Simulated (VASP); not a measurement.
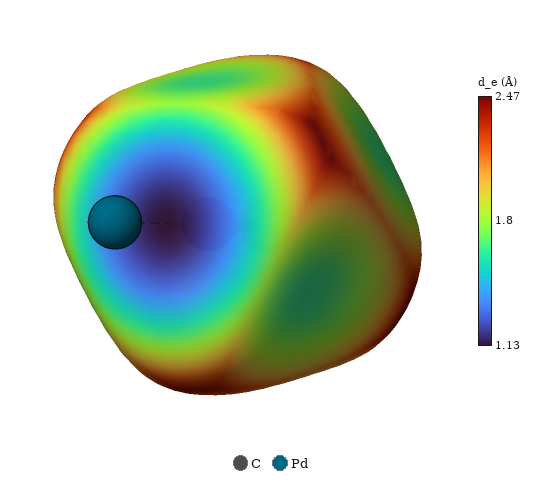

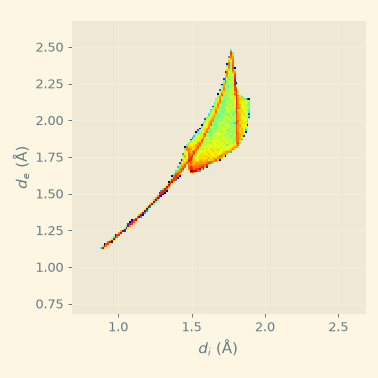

Hirshfeld surface computed for one C$_{2}$ unit (covalently bonded non-metal atoms) in Rb2PdC2 in space group P-3m1, coloured by d_e. Dashed lines lead to the closest neighbours outside. The second picture is its fingerprint plot, coloured by area on a logarithmic scale (blue little, red much).

The surface is where the fragment's share of the procrystal density (the sum of the densities of spherically averaged neutral Hartree-Fock atoms) equals one half. d_i and d_e are the distances from the surface to the nearest nucleus inside and outside. From Rb on the atoms have core potentials, so only their outer electrons count.

The cell is taken from an entry of the Crystallography Open Database, as set up for an electronic-structure calculation.

Space group P-3m1 (No. 164). a = 5.358 Å, b = 5.358 Å, c = 5.289 Å, α = 90.00°, β = 90.00°, γ = 120.00°
| atom | site | symmetry | x | y | z |
| --- | --- | --- | --- | --- | --- |
| Pd | 1a | -3m. | 0.0000 | 0.0000 | 0.0000 |
| Rb | 2d | 3m. | 0.6667 | 0.3333 | 0.7225 |
| C | 2c | 3m. | 0.0000 | 0.0000 | 0.6191 |

**What is the shortest distance from the fragment to an atom outside it?**

C–Pd, 2.01 Å.

**How is the surface shared among contacts (nearest atom inside ··· nearest atom outside)?**

C···Rb 62 %, C···Pd 38 %. The surface faces 8 neighbours with more than 2 % of its area each: 6 Rb + 2 Pd.

**Give the size and shape of the surface.**

It encloses about 24.7 Å³, has an area of about 43 Å² and a globularity of 0.96 (1 for a sphere).

**Where does the fingerprint reach closest to the origin?**

The smallest d_i + d_e is about 2.0 Å, which belongs to the shortest contact, C···Pd at 2.01 Å; d_e runs from 1.13 to 2.47 Å.

Cost: the PBE single point behind this (5 atoms in its input) took 90 s on one MPI rank of Intel Xeon Platinum 8488C (Sapphire Rapids). Command: `mpirun -np 1 vasp_std > vasp.out`. The host was shared with other jobs.
